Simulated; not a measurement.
Geometry relaxation of Ge16CSe16 (part 1 of 5)

Ge16CSe16 (defect cell, 33 atoms in the cell), computed with DFT PBE, scalar-relativistic, plane waves, PAW, no spin polarisation.

The structure derives from a Materials Project entry. It belongs to a series of runs on one base structure; here: C interstitial, charge +0, atoms relaxed at the host's cell.

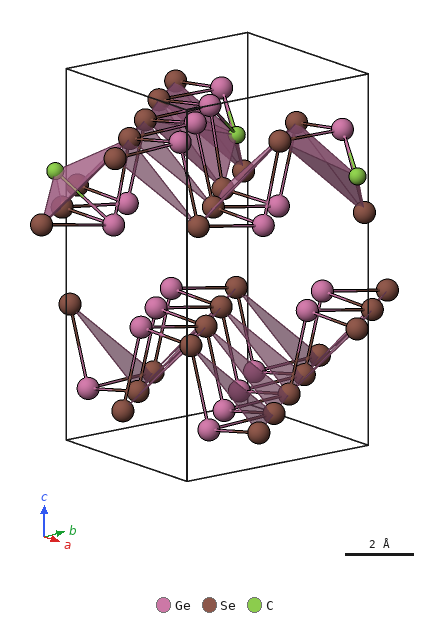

Figure 1. The starting structure (polyhedral view of the cell of the calculation, seen slightly off an axis; polyhedra are completed across the faces of the cell). An atom can appear more than once, as a periodic image.

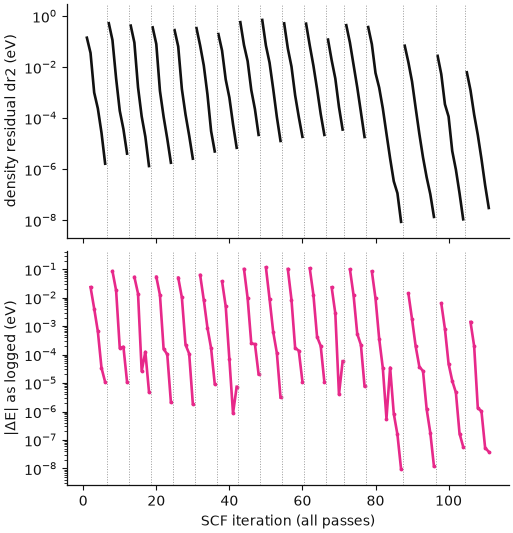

Figure 2. Convergence of the self-consistent field: density residual dr2 and size of the energy change against the SCF iteration. The dotted lines part the SCF passes of the relaxation: geometry steps, rejected trials and re-solves on a re-selected basis. The 17 passes take 5 to 10 iterations each, 111 in all.

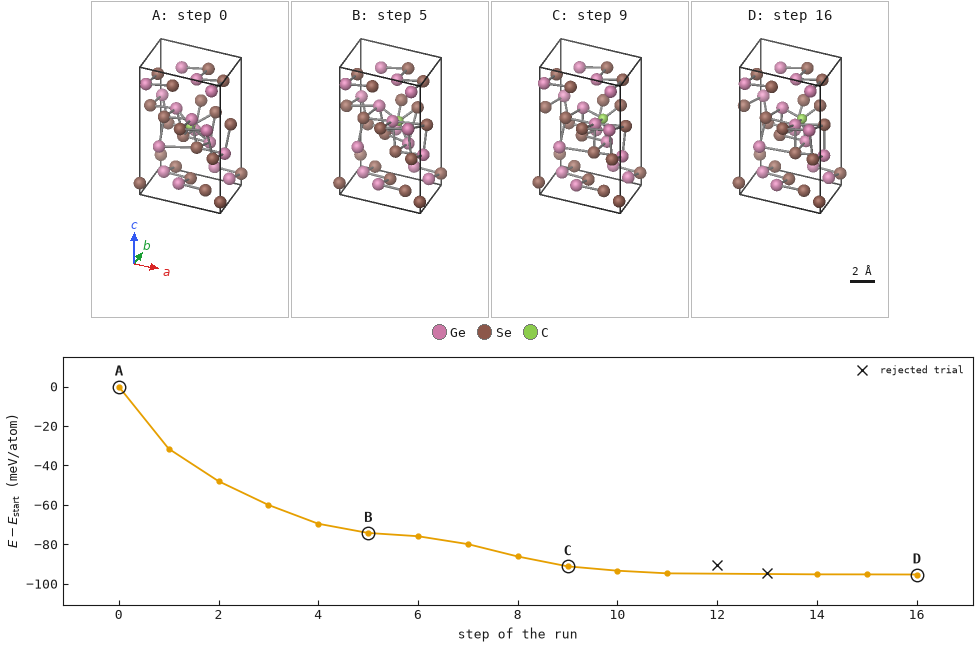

Figure 3. Frames of the relaxation (ball-and-stick view of the cell of the calculation (origin shifted), seen slightly off an axis) above the curves, on which the letters mark them (the first geometry is step 0 here and step 1 in the log).

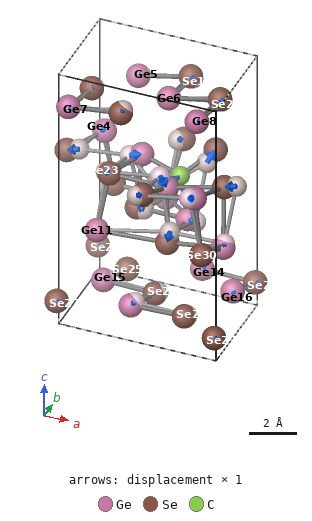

Figure 4. Start (faint) and end (solid) with the displacements as blue arrows, at true length (ball-and-stick view of the cell of the calculation (origin shifted), seen slightly off an axis). The largest move is that of C33, 1.15 Å. Largest moves by element: C 1.15 Å, Ge 0.69 Å, Se 0.68 Å. The cell stays as it was. Distances before and after: Ge3–Se24 2.624 → 3.759 Å, Se31–C33 2.313 → 3.196 Å, Ge1–Se24 3.423 → 2.681 Å, Ge10–Se22 2.671 → 3.276 Å. New bonds form: Se22–C33 (2.45 → 1.92 Å). Bonds break: Ge3–Se24 (2.62 → 3.76 Å). Among the angles that change: Ge10–C33–Se22 67.2° → 109.8°, Se29–Ge1–C33 60.8° → 93.0°, Se29–Ge10–C33 55.2° → 87.0°. After 16 geometry steps the energy has fallen by 95.3 meV per atom. The largest force component goes from 1.9 to 0.023 eV/Å. The line search rejected the trial steps at points 12, 13 (counted from 0) and went back. (Atoms are counted from 1 in the order of the input.)

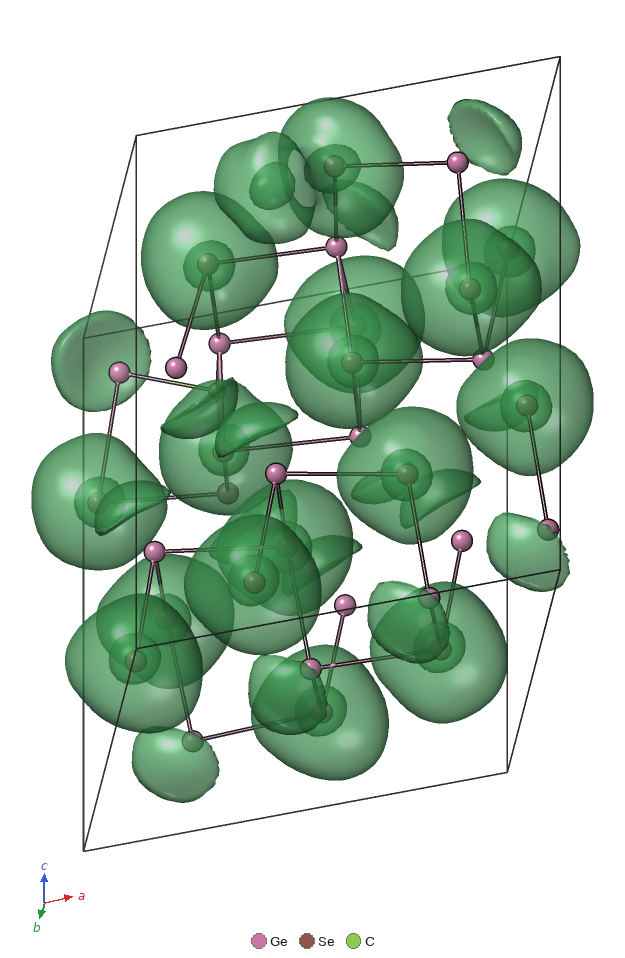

Figure 5. Isosurface of the electron localisation function at 0.6 (green), seen at an oblique angle. Only the valence region is drawn (cores and ρ < 0.01 e/Å³ removed). Sticks mark near contacts. The outline is the calculation cell. Values along the shortest contacts: C–Se (1.92 Å): the ELF peaks at about 0.85 between the atoms, as expected for localised, shared-pair bonding. Ge–C (2.05 Å): the ELF is about 0.65 at the midpoint. Core electrons are frozen (PAW), so the fields are smoothed inside the atomic spheres.

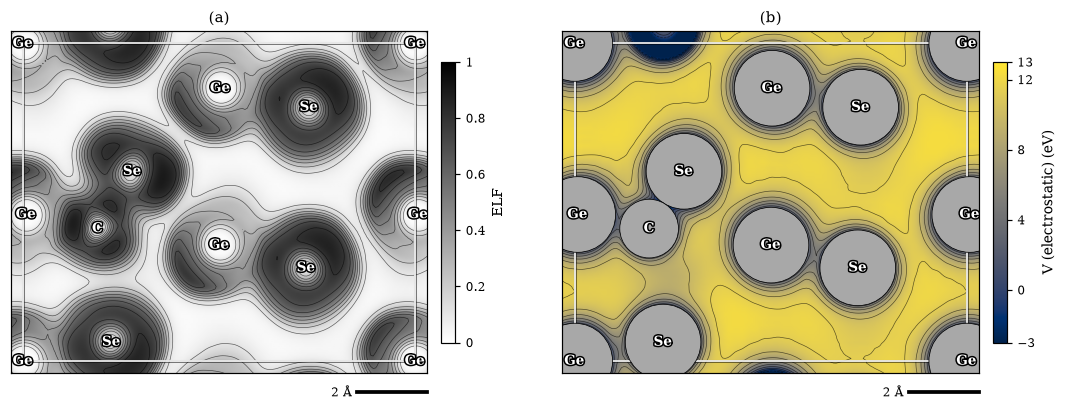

Figure 6. (a) ELF; (b) electrostatic potential (local pseudopotential plus Hartree) felt by an electron on the (11̄0) plane of the calculation cell. Grey discs, where drawn, cover atomic cores. C–Se (1.92 Å): the ELF peaks at about 0.85 between the atoms, as expected for localised, shared-pair bonding. Ge–Se (2.56 Å): the ELF is about 0.70 at the midpoint. Ge–Se (2.58 Å): the ELF is about 0.70 at the midpoint. Outside the cores the potential energy rises away from the atoms and is highest about 2.3 Å from the nearest atoms; outside the discs it spans about 15 eV, and its zero is arbitrary.

The input and output of the run follow.

Input file:
```yaml
crystal:
  lattice:
    - [0.0, 7.7594304091, -4.5342500442]
    - [0.0, -7.7594304091, -4.5342500442]
    - [-11.1941425877, 0.0, 0.0]
  atoms:
    - { symbol: Ge, position: [0.2515563117, 0.6245623819, 0.8682062798] }
    - { symbol: Ge, position: [0.5021574861, 0.3771574861, 0.8733380546] }
    - { symbol: Ge, position: [-0.0016267301, 0.8576963163, 0.8642350817] }
    - { symbol: Ge, position: [0.7521574861, 0.1271574861, 0.8733380546] }
    - { symbol: Ge, position: [0.9978425139, 0.1228425139, 0.1266619454] }
    - { symbol: Ge, position: [0.2478425139, 0.8728425139, 0.1266619454] }
    - { symbol: Ge, position: [0.7478425139, 0.3728425139, 0.1266619454] }
    - { symbol: Ge, position: [0.4978425139, 0.6228425139, 0.1266619454] }
    - { symbol: Ge, position: [0.1271574861, 0.2521574861, 0.6266619454] }
    - { symbol: Ge, position: [0.3761087436, 0.0112468192, 0.6197942649] }
    - { symbol: Ge, position: [0.8771574861, 0.5021574861, 0.6266619454] }
    - { symbol: Ge, position: [0.6271574861, 0.7521574861, 0.6266619454] }
    - { symbol: Ge, position: [0.1228425139, 0.4978425139, 0.3733380546] }
    - { symbol: Ge, position: [0.3728425139, 0.2478425139, 0.3733380546] }
    - { symbol: Ge, position: [0.8728425139, 0.7478425139, 0.3733380546] }
    - { symbol: Ge, position: [0.6228425139, 0.9978425139, 0.3733380546] }
    - { symbol: Se, position: [0.0628315761, 0.4378315761, 0.1474402636] }
    - { symbol: Se, position: [0.3128315761, 0.1878315761, 0.1474402636] }
    - { symbol: Se, position: [0.8128315761, 0.6878315761, 0.1474402636] }
    - { symbol: Se, position: [0.5628315761, 0.9378315761, 0.1474402636] }
    - { symbol: Se, position: [0.1871684239, 0.3121684239, 0.8525597364] }
    - { symbol: Se, position: [0.4338840339, 0.0607082664, 0.8543034396] }
    - { symbol: Se, position: [0.9245263988, 0.5620995117, 0.8530651329] }
    - { symbol: Se, position: [0.6871684239, 0.8121684239, 0.8525597364] }
    - { symbol: Se, position: [0.9378315761, 0.0628315761, 0.3525597364] }
    - { symbol: Se, position: [0.1878315761, 0.8128315761, 0.3525597364] }
    - { symbol: Se, position: [0.6878315761, 0.3128315761, 0.3525597364] }
    - { symbol: Se, position: [0.4378315761, 0.5628315761, 0.3525597364] }
    - { symbol: Se, position: [0.3043300544, 0.6617412902, 0.6461758557] }
    - { symbol: Se, position: [0.5621684239, 0.4371684239, 0.6474402636] }
    - { symbol: Se, position: [0.0655525523, 0.9345437307, 0.6406758919] }
    - { symbol: Se, position: [0.8121684239, 0.1871684239, 0.6474402636] }
    - { symbol: C, position: [0.1870208776, 0.815610404, 0.7628890768] }
  host:
    lattice:
      - [11.1941425877, 0.0, 0.0]
      - [0.0, 3.8797152046, 0.0]
      - [0.0, 0.0, 4.5342500442]
    atoms:
      - { symbol: Ge, position: [0.1266619454, 0.25, 0.1206850278] }
      - { symbol: Ge, position: [0.8733380546, 0.75, 0.8793149722] }
      - { symbol: Ge, position: [0.3733380546, 0.75, 0.6206850278] }
      - { symbol: Ge, position: [0.6266619454, 0.25, 0.3793149722] }
      - { symbol: Se, position: [0.8525597364, 0.25, 0.4993368477] }
      - { symbol: Se, position: [0.1474402636, 0.75, 0.5006631523] }
      - { symbol: Se, position: [0.6474402636, 0.75, -0.0006631523] }
      - { symbol: Se, position: [0.3525597364, 0.25, 1.0006631523] }
basis:
  ecutwfc: 420
  xc_grid: 2
kpoints:
  mp_grid: { grid: [2, 2, 2], shift: [0.5, 0.5, 0.5] }
hamiltonian:
  xc: pbe
scf:
  occupations: { method: gaussian, width: 0.01 }
output:
  forces: true
  stress: false
  eigenvalues: true
  charged_corrections: { defect_position: [0.1875, 0.8125, 0.77083333] }
  write_density: true
  write_potential: true
  elf: true
  volumetric_format: npy
relax:
  adjacent_minimum: "off"
  f_tol: 0.025
  max_steps: 45
```

Run as:
```bash
dft run input.yaml --threads 4 --pin off --max-ram 10240MiB --backend cpu --events-out ev --progress --plain --runs-dir out
```

Log:
```
Engine: dft, x86_64-unknown-linux-gnu
Pseudopotentials: kind: paw
Pseudopotential: Ge, paw, valence charge 14, recommended cutoff 420 eV (normal), Ge.paw
Pseudopotential: Se, paw, valence charge 16, recommended cutoff 420 eV (normal), Se.paw
Pseudopotential: C, paw, valence charge 4, recommended cutoff 420 eV (normal), C.paw
Functional definition: PBE
  parameter kappa = 0.804
  parameter beta = 0.06672455060314922
  exchange = pbe_x(kappa = kappa, mu = beta*pi^2/3)
  correlation = pbe_c(beta = beta)
Crystal: 33 atoms, lattice volume = 787.691 Å³
Basis set: ecut = 420 eV, 15331 PW (Γ), exchange–correlation on 128×128×150 points (8 copies of the dense FFT grid, shifted against one another)
Bands: 291, of which v1, the nominal top of the filled ones, is band 242 counted from 1 (241 counted from 0)
Symmetry: 1 space group operations
Space group: P1 (ITA 1), of the structure as read, at distance tolerance 9.2e-5 Å
k-points: 4 of 8 (time reversal used)
Non-local potential: Ge, projectors of the file, l = 0: 2, l = 1: 2, l = 2: 3, l = 3: 1
Non-local potential: Se, projectors of the file, l = 0: 2, l = 1: 2, l = 2: 3, l = 3: 1
Non-local potential: C, projectors of the file, l = 0: 2, l = 1: 2, l = 2: 1
PAW form: soft (Blöchl's): semilocal exchange-correlation on the pseudo side does not see the compensation charge
PAW one-centre angular grid: Ge, 590 points (default); XC on 64 Gauss nodes
PAW one-centre angular grid: Se, 590 points (default); XC on 64 Gauss nodes
PAW one-centre angular grid: C, 110 points (default); XC on 64 Gauss nodes
Initial density: superposition of atomic densities (neutral atoms: chi_scale 0, normalization atom), corrected by the library's trained network
Initial wavefunctions: pseudopotential atomic-orbital guess
Functional: x = pbe(κ = 0.804, μ = 0.2195149727645171), c = pbe(β = 0.06672455060314922)
SCF iter   1: F=—  HF=-156476.565461 eV  |F-HF|=—  |Δ(HF+E_count)|=         —  Δρ=3.63e-3  dr2=1.41e-1  ethr=1.77e-3  ⟨swp⟩=6.0  Hψ=4121  notcnv=0  defer=1
preconditioner: auto → Resta (q_TF=auto, 2.516 Å⁻¹)  ε∞=4.5  [insulator: Δε(μ)=0.307 eV  Ē_g=9.037 eV  σ=0.010 eV  W_gap=1.00  n_scr=224 (ndim 8)  ℏωp=16.9 eV  f_vac=0.006  D(μ)=0.00/eV (n_scr^D=0)  ε∞_Penn≈4.5]
SCF iter   2: F=—  HF=-156476.541848 eV  |F-HF|=—  |Δ(HF+E_count)|=   2.36e-2  Δρ=1.89e-3  dr2=3.57e-2  ethr=2.91e-5  ⟨swp⟩=2.0  Hψ=1362  notcnv=0  defer=174
SCF iter   3: F=—  HF=-156476.537684 eV  |F-HF|=—  |Δ(HF+E_count)|=   4.16e-3  Δρ=3.11e-4  dr2=1.00e-3  ethr=7.37e-6  ⟨swp⟩=2.2  Hψ=1341  notcnv=0  defer=174
SCF iter   4: F=—  HF=-156476.537025 eV  |F-HF|=—  |Δ(HF+E_count)|=   6.59e-4  Δρ=1.53e-4  dr2=2.39e-4  ethr=2.07e-7  ⟨swp⟩=2.0  Hψ=1898  notcnv=0  defer=174
SCF iter   5: F=—  HF=-156476.537059 eV  |F-HF|=—  |Δ(HF+E_count)|=   3.41e-5  Δρ=5.10e-5  dr2=2.67e-5  ethr=4.93e-8  ⟨swp⟩=2.0  Hψ=1674  notcnv=0  defer=174
SCF iter   6: F=-156476.537070 eV  HF=-156476.537070 eV  |F-HF|=4.47e-8  |Δ(HF+E_count)|=   1.09e-5  Δρ=1.37e-5  dr2=1.63e-6  ethr=3.23e-9  ⟨swp⟩=14.0  Hψ=11505  notcnv=0
SCF 1 converged in 6 iterations: F = -156476.537070 eV  dr2 = 1.63e-6
  greatest PAW one-centre occupation: 1.000 electrons in one spin orbital (limit 2), on the Se atom at site 28 (counted from 0), in its partial waves of l = 2
relax step   1: F+E_penalty+E_count = -156476.53706992 eV  Δ(F+E_penalty+E_count) = +0.000e0 eV  max|allowed force component| = 1.910e0 eV/Å  Δτ_max = 0.0000 Å  (6 SCF iters, dr2 threshold 1.56e-5 eV, accepted)
Initial density: handed on by an earlier stage of this run
Initial wavefunctions: those handed on with the density
iter 1 solved again at ethr=1.03e-4 eV; its pass at ethr=3.10e-3 eV (dr2=5.00e-1 eV) is discarded
SCF iter   1: F=—  HF=-156477.680446 eV  |F-HF|=—  |Δ(HF+E_count)|=         —  Δρ=7.59e-3  dr2=5.21e-1  ethr=1.03e-4  ⟨swp⟩=1.0  Hψ=3499  notcnv=0  defer=170
preconditioner: auto → Resta (q_TF=auto, 2.516 Å⁻¹)  ε∞=4.5  [insulator: Δε(μ)=0.533 eV  Ē_g=9.012 eV  σ=0.010 eV  W_gap=1.00  n_scr=224 (ndim 8)  ℏωp=16.9 eV  f_vac=0.006  D(μ)=0.00/eV (n_scr^D=0)  ε∞_Penn≈4.5]
SCF iter   2: F=—  HF=-156477.594352 eV  |F-HF|=—  |Δ(HF+E_count)|=   8.61e-2  Δρ=3.76e-3  dr2=1.14e-1  ethr=1.03e-4  ⟨swp⟩=2.2  Hψ=1285  notcnv=0  defer=170
SCF iter   3: F=—  HF=-156477.576374 eV  |F-HF|=—  |Δ(HF+E_count)|=   1.80e-2  Δρ=5.85e-4  dr2=3.58e-3  ethr=2.35e-5  ⟨swp⟩=3.2  Hψ=1747  notcnv=0  defer=170
SCF iter   4: F=—  HF=-156477.576544 eV  |F-HF|=—  |Δ(HF+E_count)|=   1.70e-4  Δρ=1.70e-4  dr2=1.93e-4  ethr=7.40e-7  ⟨swp⟩=2.0  Hψ=2020  notcnv=0  defer=170
SCF iter   5: F=—  HF=-156477.576356 eV  |F-HF|=—  |Δ(HF+E_count)|=   1.89e-4  Δρ=6.53e-5  dr2=3.70e-5  ethr=3.99e-8  ⟨swp⟩=2.0  Hψ=1962  notcnv=0  defer=170
SCF iter   6: F=-156477.576367 eV  HF=-156477.576366 eV  |F-HF|=6.54e-7  |Δ(HF+E_count)|=   1.09e-5  Δρ=2.07e-5  dr2=4.05e-6  ethr=7.64e-9  ⟨swp⟩=13.5  Hψ=9997  notcnv=0
SCF 2 converged in 6 iterations: F = -156477.576367 eV  dr2 = 4.05e-6
relax step   2: F+E_penalty+E_count = -156477.57636713 eV  Δ(F+E_penalty+E_count) = -1.039e0 eV  max|allowed force component| = 1.599e0 eV/Å  Δτ_max = 0.1997 Å  (6 SCF iters, dr2 threshold 1.00e-4 eV, accepted)
[... from here on the SCF iterations and repeated set-up lines of each step are left out, up to the last step ...]
SCF 3 converged in 6 iterations: F = -156478.119639 eV  dr2 = 1.32e-6
relax step   3: F+E_penalty+E_count = -156478.11963853 eV  Δ(F+E_penalty+E_count) = -5.433e-1 eV  max|allowed force component| = 9.710e-1 eV/Å  Δτ_max = 0.1981 Å  (6 SCF iters, dr2 threshold 1.00e-4 eV, accepted)
SCF 4 converged in 6 iterations: F = -156478.516836 eV  dr2 = 1.78e-6
relax step   4: F+E_penalty+E_count = -156478.51683579 eV  Δ(F+E_penalty+E_count) = -3.972e-1 eV  max|allowed force component| = 5.828e-1 eV/Å  Δτ_max = 0.1949 Å  (6 SCF iters, dr2 threshold 1.00e-4 eV, accepted)
SCF 5 converged in 6 iterations: F = -156478.831322 eV  dr2 = 2.57e-6
relax step   5: F+E_penalty+E_count = -156478.83132171 eV  Δ(F+E_penalty+E_count) = -3.145e-1 eV  max|allowed force component| = 3.928e-1 eV/Å  Δτ_max = 0.1950 Å  (6 SCF iters, dr2 threshold 1.00e-4 eV, accepted)
SCF 6 converged in 6 iterations: F = -156478.985531 eV  dr2 = 4.91e-6
relax step   6: F+E_penalty+E_count = -156478.98553102 eV  Δ(F+E_penalty+E_count) = -1.542e-1 eV  max|allowed force component| = 2.830e-1 eV/Å  Δτ_max = 0.2000 Å  (6 SCF iters, dr2 threshold 5.56e-5 eV, accepted)
SCF 7 converged in 6 iterations: F = -156479.040178 eV  dr2 = 6.86e-6
relax step   7: F+E_penalty+E_count = -156479.04017843 eV  Δ(F+E_penalty+E_count) = -5.465e-2 eV  max|allowed force component| = 2.331e-1 eV/Å  Δτ_max = 0.1576 Å  (6 SCF iters, dr2 threshold 3.64e-5 eV, accepted)
SCF 8 converged in 6 iterations: F = -156479.172015 eV  dr2 = 2.19e-5
relax step   8: F+E_penalty+E_count = -156479.17201512 eV  Δ(F+E_penalty+E_count) = -1.318e-1 eV  max|allowed force component| = 4.626e-1 eV/Å  Δτ_max = 0.2000 Å  (6 SCF iters, dr2 threshold 2.82e-5 eV, accepted)
SCF 9 converged in 6 iterations: F = -156479.379059 eV  dr2 = 1.27e-5
relax step   9: F+E_penalty+E_count = -156479.37905888 eV  Δ(F+E_penalty+E_count) = -2.070e-1 eV  max|allowed force component| = 4.770e-1 eV/Å  Δτ_max = 0.1941 Å  (6 SCF iters, dr2 threshold 1.00e-4 eV, accepted)
SCF 10 converged in 6 iterations: F = -156479.543824 eV  dr2 = 1.84e-5
relax step  10: F+E_penalty+E_count = -156479.54382405 eV  Δ(F+E_penalty+E_count) = -1.648e-1 eV  max|allowed force component| = 6.658e-1 eV/Å  Δτ_max = 0.1944 Å  (6 SCF iters, dr2 threshold 1.00e-4 eV, accepted)
SCF 11 converged in 6 iterations: F = -156479.617007 eV  dr2 = 2.19e-5
relax step  11: F+E_penalty+E_count = -156479.61700717 eV  Δ(F+E_penalty+E_count) = -7.318e-2 eV  max|allowed force component| = 5.618e-1 eV/Å  Δτ_max = 0.2000 Å  (6 SCF iters, dr2 threshold 1.00e-4 eV, accepted)
SCF 12 converged in 5 iterations: F = -156479.661169 eV  dr2 = 3.55e-5
relax step  12: F+E_penalty+E_count = -156479.66116876 eV  Δ(F+E_penalty+E_count) = -4.416e-2 eV  max|allowed force component| = 3.478e-1 eV/Å  Δτ_max = 0.0875 Å  (5 SCF iters, dr2 threshold 1.00e-4 eV, accepted)
SCF 13 converged in 6 iterations: F = -156479.527957 eV  dr2 = 1.81e-5
relax step  13: F+E_penalty+E_count = -156479.52795674 eV  Δ(F+E_penalty+E_count) = +1.332e-1 eV  max|allowed force component| = 1.263e0 eV/Å  Δτ_max = 0.2000 Å  (6 SCF iters, dr2 threshold 4.64e-5 eV, rejected (line search))
SCF 14 converged in 10 iterations: F = -156479.655680 eV  dr2 = 8.61e-9
relax step  14: F+E_penalty+E_count = -156479.65568041 eV  Δ(F+E_penalty+E_count) = +5.488e-3 eV  max|allowed force component| = 1.568e-1 eV/Å  Δτ_max = 0.0766 Å  (10 SCF iters, rejected (line search))
SCF 15 converged in 9 iterations: F = -156479.677801 eV  dr2 = 1.34e-8
relax step  15: F+E_penalty+E_count = -156479.67780082 eV  Δ(F+E_penalty+E_count) = -1.663e-2 eV  max|allowed force component| = 4.696e-2 eV/Å  Δτ_max = 0.0374 Å  (9 SCF iters, accepted)
SCF 16 converged in 8 iterations: F = -156479.678625 eV  dr2 = 1.08e-8
relax step  16: F+E_penalty+E_count = -156479.67862496 eV  Δ(F+E_penalty+E_count) = -8.241e-4 eV  max|allowed force component| = 3.252e-2 eV/Å  Δτ_max = 0.0464 Å  (8 SCF iters, accepted)
```

The PBE relaxation behind this (33 atoms in its input) needed 23 min of wall time on 4 threads of Intel Xeon at 2.5 GHz (Skylake/Cascade Lake), with a peak memory of 4.2 GiB. The machine was shared, and the program was a development build.
